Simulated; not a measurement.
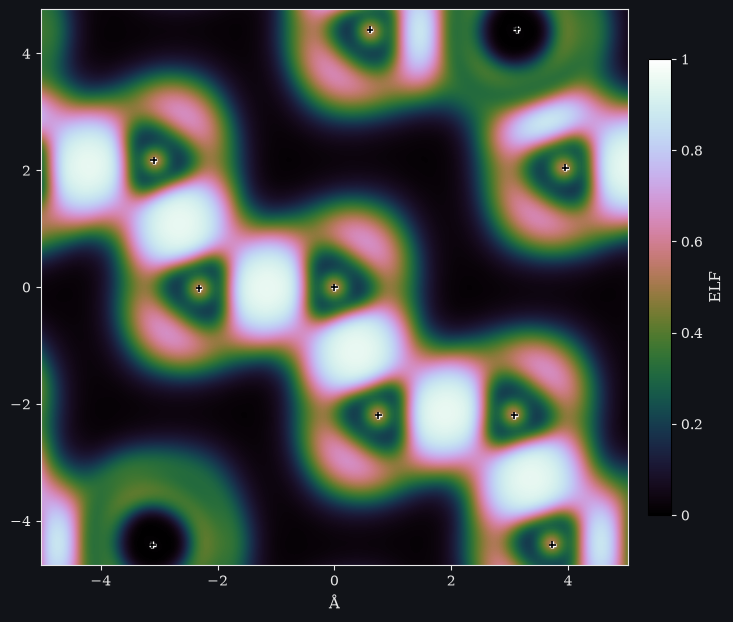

The electron localisation function on a plane through atoms (crosses mark nuclei in the plane).

The calculation used DFT LDA, scalar-relativistic, plane waves, PAW.

Candidates:
A. Si, a = 5.40 Å, b = 5.40 Å, c = 5.40 Å, α = 90.00°, β = 90.00°, γ = 90.00°. Space group Fd-3m; a structure from a database of computed crystals, not necessarily the ambient phase.
B. Si31Te (cell charge +2, with a compensating background) (cell with a defect), a = 9.36 Å, b = 9.36 Å, c = 9.36 Å, α = 109.47°, β = 109.47°, γ = 109.47°. 
C. TlSi31 (cell with a defect), a = 9.36 Å, b = 9.36 Å, c = 9.36 Å, α = 109.47°, β = 109.47°, γ = 109.47°. The program warned that a starting moment wasn't kept; spin-polarised, but the moments vanished.

Q: Which candidate gave the map?

A: Candidate C: TlSi31 on the (010) plane of the calculation cell, which holds Tl and Si. Si–Si (2.31 Å): the ELF peaks at about 0.95 between the atoms. Tl–Si (2.51 Å): the ELF peaks at about 0.85 in the valence shell of Si, 0.8 Å from its nucleus, and is about 0.50 at the midpoint.

Wall times: LDA cell relaxation (2 atoms), 6.9 s; LDA relaxation (2 runs, 32 atoms), 3.5 to 8.7 min each. They ran on 4 threads of Intel Xeon at 2.1 GHz (Emerald Rapids). This isn't a like-for-like benchmark. The hosts were shared, and the program was a development build.
